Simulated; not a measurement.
# Energy of TiO$_{2}$ along a shift of atoms along one path

System: TiO$_{2}$ (P-42₁m, 6 atoms in the cell).
Method: DFT PBE+U, scalar-relativistic, plane waves, PAW, Ueff = 4 eV on Ti d, no spin polarisation.

The 7 runs differ only in the geometry, by a shift of atoms along one path in a fixed cell. The shift s is measured from run 4: Ti1 moves along the Cartesian direction (0.00, 0.00, −1.00), and Ti2, O3, O4, O5 and O6 with it in fixed proportion. The structure derives from an entry of the Crystallography Open Database.

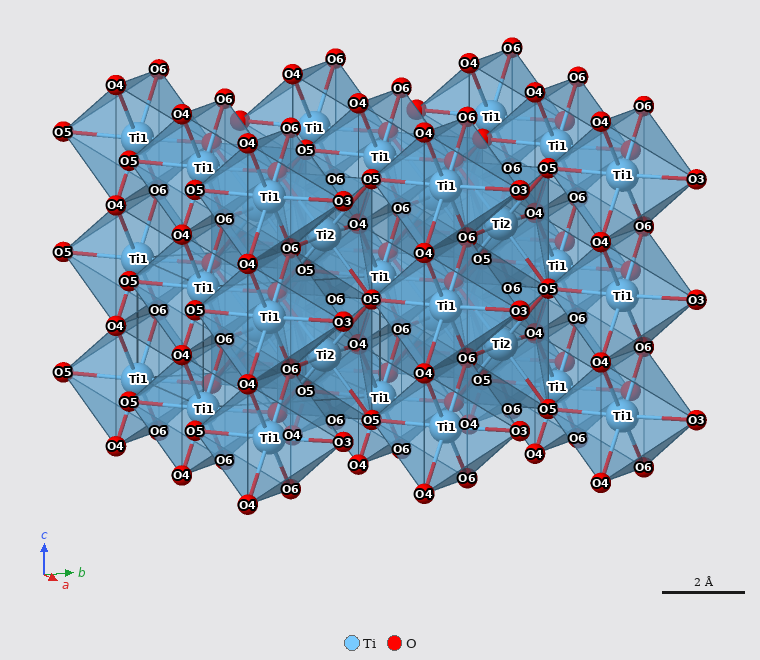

Figure 1. The structure of run 4 (polyhedral view of the cell of the calculation, repeated 2 × 2 × 2, seen slightly off an axis; polyhedra are completed across the faces of the cell; atoms are numbered from 1 in the order of the input). An atom can appear more than once, as a periodic image.

### Input of run 4
```yaml
crystal:
  lattice:
    - [4.640382412, 0.0, 0.0]
    - [0.0, 4.640382412, 0.0]
    - [0.0, 0.0, 3.0063836717]
  atoms:
    - { symbol: Ti, position: [0.0, 0.0, -0.0099787663] }
    - { symbol: Ti, position: [0.5, 0.5, 0.5099787663] }
    - { symbol: O, position: [0.3056475955, 0.3056475955, 0.0011734767] }
    - { symbol: O, position: [0.1943524045, 0.8056475955, 0.4988265233] }
    - { symbol: O, position: [0.6943524045, 0.6943524045, 0.0011734767] }
    - { symbol: O, position: [0.8056475955, 0.1943524045, 0.4988265233] }
basis:
  ecutwfc: 420
kpoints:
  mp_grid: { grid: [6, 6, 10] }
hamiltonian:
  xc: pbe
  hubbard: { sites: [{ species: Ti, l: d, u_eff: 4.0 }] }
scf:
  occupations: { method: gaussian, width: 0.05 }
output:
  forces: true
  stress: true
  eigenvalues: true
```

Command:
```bash
dft run input.yaml --threads 2 --pin off --max-ram 5120MiB --backend cpu --events-out ev --progress --plain --runs-dir out
```

Run 6 differs from it as follows:
```diff
-    - { symbol: Ti, position: [0.0, 0.0, -0.0099787663] }
-    - { symbol: Ti, position: [0.5, 0.5, 0.5099787663] }
-    - { symbol: O, position: [0.3056475955, 0.3056475955, 0.0011734767] }
-    - { symbol: O, position: [0.1943524045, 0.8056475955, 0.4988265233] }
-    - { symbol: O, position: [0.6943524045, 0.6943524045, 0.0011734767] }
-    - { symbol: O, position: [0.8056475955, 0.1943524045, 0.4988265233] }
+    - { symbol: Ti, position: [0.0, 0.0, -0.0249469157] }
+    - { symbol: Ti, position: [0.5, 0.5, 0.5249469157] }
+    - { symbol: O, position: [0.3056475955, 0.3056475955, 0.0029336918] }
+    - { symbol: O, position: [0.1943524045, 0.8056475955, 0.4970663082] }
+    - { symbol: O, position: [0.6943524045, 0.6943524045, 0.0029336918] }
+    - { symbol: O, position: [0.8056475955, 0.1943524045, 0.4970663082] }
```

### Results, with one run withheld

| run | shift s of Ti1 (Å) | free energy per atom, from the lowest run given (meV) | pressure (GPa) | gap on the mesh (eV) | force along the path (eV/Å) |
| --- | --- | --- | --- | --- | --- |
| 1 | −0.1500 | 7.90 | 1.40 | 2.42 | 0.888 |
| 2 | −0.0900 | 1.73 | 0.34 | 2.30 | 0.379 |
| 3 | −0.0150 | 0.00 | 0.01 | 2.27 | −0.089 |
| 4 | 0.0000 | 0.34 | 0.08 | 2.27 | −0.181 |
| 5 | 0.0150 | 0.91 | 0.19 | 2.29 | −0.277 |
| 6 | 0.0450 | ? | ? | ? | ? |
| 7 | 0.0750 | 5.86 | 1.07 | 2.38 | −0.742 |

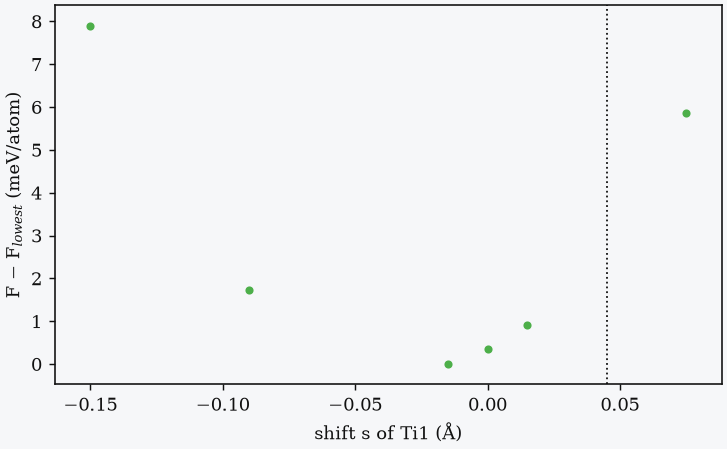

Figure 2. Free energy per atom of the runs given; the dotted line marks run 6.

Estimate the energy of run 6 from the others.

A cubic polynomial in the coordinate, fitted to the 6 runs given, misses them by at most 0.06 meV per atom. With x = s + 0.0275, it reads F = −0.19242 + 4.0588 x + 552.26 x² − 161.54 x³ (meV per atom). At run 6 it gives 2.94 meV per atom, and the run itself gives 2.81. The slope of the fit gives a force −dF/ds of −0.490 eV/Å along the path (summed over the atoms that move), and the printed forces give −0.489 eV/Å. The fit has its minimum at s = −0.0312 Å. The gap on the mesh lies between 2.27 eV (run 3) and 2.42 eV (run 1); run 6 has 2.32 eV. These are gaps of this functional on this mesh, which can miss the band edges; they aren't the measured gap.

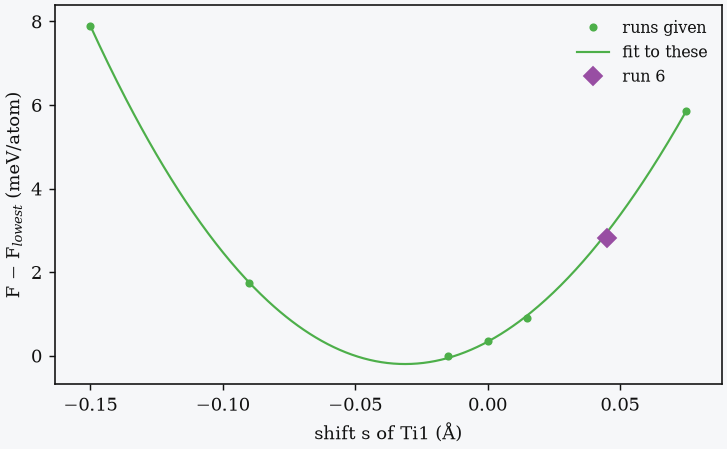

Figure 3. The fit and the withheld run.

### Output, shortened to warnings, some set-up lines, iterations and results (run 6)
```
Basis set: ecut = 420 eV, 1243 PW (Γ), exchange–correlation on 64×64×48 points (8 copies of the dense FFT grid, shifted against one another)
Symmetry: 8 space group operations
k-points: 60 of 360 (time reversal used)
Initial density: superposition of atomic densities (chi_scale 0.1, normalization cell, long waves of neutral atoms under a Hubbard term (reshape's long-wave potential 0.00 eV rms, cloud 2.26 Å wide))
[...]
SCF iter   1: F=—  HF=-7271.383013 eV  |F-HF|=—  |Δ(HF+E_count)|=         —  Δρ=9.31e-2  dr2=5.91e0  ethr=3.10e-3  ⟨swp⟩=4.7  Hψ=7074  notcnv=0
SCF iter   2: F=—  HF=-7270.716957 eV  |F-HF|=—  |Δ(HF+E_count)|=   6.66e-1  Δρ=5.38e-2  dr2=1.14e0  ethr=3.10e-3  ⟨swp⟩=2.6  Hψ=3594  notcnv=0  defer=93
SCF iter   3: F=—  HF=-7270.662330 eV  |F-HF|=—  |Δ(HF+E_count)|=   5.46e-2  Δρ=2.48e-2  dr2=2.97e-1  ethr=2.37e-3  ⟨swp⟩=2.0  Hψ=2681  notcnv=0  defer=93
SCF iter   4: F=—  HF=-7270.728174 eV  |F-HF|=—  |Δ(HF+E_count)|=   6.58e-2  Δρ=6.57e-3  dr2=2.96e-2  ethr=6.19e-4  ⟨swp⟩=2.2  Hψ=2751  notcnv=0  defer=93
SCF iter   5: F=—  HF=-7270.734177 eV  |F-HF|=—  |Δ(HF+E_count)|=   6.00e-3  Δρ=1.78e-3  dr2=3.25e-3  ethr=6.17e-5  ⟨swp⟩=2.5  Hψ=3006  notcnv=0  defer=92
SCF iter   6: F=—  HF=-7270.735609 eV  |F-HF|=—  |Δ(HF+E_count)|=   1.43e-3  Δρ=6.87e-4  dr2=3.08e-4  ethr=6.77e-6  ⟨swp⟩=2.1  Hψ=2539  notcnv=0  defer=92
SCF iter   7: F=—  HF=-7270.735634 eV  |F-HF|=—  |Δ(HF+E_count)|=   2.49e-5  Δρ=1.31e-4  dr2=1.15e-5  ethr=6.42e-7  ⟨swp⟩=2.0  Hψ=2346  notcnv=0  defer=92
SCF iter   8: F=—  HF=-7270.735648 eV  |F-HF|=—  |Δ(HF+E_count)|=   1.42e-5  Δρ=5.51e-5  dr2=2.13e-6  ethr=2.40e-8  ⟨swp⟩=2.0  Hψ=3081  notcnv=0  defer=92
SCF iter   9: F=-7270.735648 eV  HF=-7270.735648 eV  |F-HF|=2.36e-8  |Δ(HF+E_count)|=   1.98e-8  Δρ=6.74e-6  dr2=3.16e-8  ethr=2.08e-10  ⟨swp⟩=8.4  Hψ=8212  notcnv=0
SCF 1 converged in 9 iterations: F = -7270.735648 eV  dr2 = 3.16e-8
SCF converged after 9 iterations
Free energy (F): -7270.735648 eV
Harris-Foulkes:  -7270.735648 eV  (|F-HF|=2.36e-8)
Internal energy: -7270.735648 eV  (E = F + TS)
E sigma→0 (E₀):  -7270.735648 eV
Fermi energy:    10.124240 eV
--- Per-component energies (eV) ---
  E_band       = -415.960814
  E_kinetic    = 1242.928311
  E_local      = -3137.353126  (includes V_loc(G=0)·N_el)
  E_nonlocal   = 193.450209
  E_hartree    = 1188.336782
  E_xc         = -492.466447
  E_vxc        = -623.577587  (∫ρ·V_xc dr)
  E_hubbard    = 6.315264  (on-site DFT+U / exact-exchange correction)
  E_vhub       = 4.378996  (the Hubbard potential's part of the band-sum identity)
  E_paw        = -2719.913152  (= ΣΔE_a)
  E_vpaw       = -472.474812  (= ΣTr[D̂ρ^β])
  E_aug_tail   = 0.010184  (compensation charges beyond the density's cutoff)
  E_ewald      = -3552.043673
  E_smearing   = -0.000000  (= −TS)
  E_closure    = 0.000000  (closes the sum)
  Σ components = -7270.735648   (vs F -7270.735648, Δ=0.00e0)
--- Forces (eV/Å), atoms counted from 1 ---
  atom   1  Ti    -0.00000000     0.00000000     0.24433252
  atom   2  Ti    -0.00000000     0.00000000    -0.24433252
  atom   3  O     -0.03441691    -0.03441691    -0.00049806
  atom   4  O      0.03441691    -0.03441691     0.00049806
  atom   5  O      0.03441691     0.03441691    -0.00049806
  atom   6  O     -0.03441691     0.03441691     0.00049806
  max |Σ_I F_I| component: 4.86e-17 eV/Å
--- Stress (GPa, compression-positive) ---
        0.432840       0.000000       0.000000
        0.000000       0.432840      -0.000000
        0.000000      -0.000000       0.751578
  P = ⅓ Tr σ = 0.5391 GPa (5.391 kbar)
Occupation matrices written to [file]
```

Cost: 7 timed runs behind this (PBE+U single point; inputs of 6 atoms) took 17 to 26 s of wall time each (median 19 s), on 2 threads of Intel Xeon at 2.5 GHz (Skylake/Cascade Lake). The hosts were shared, so the times are rough. The program was a development build.
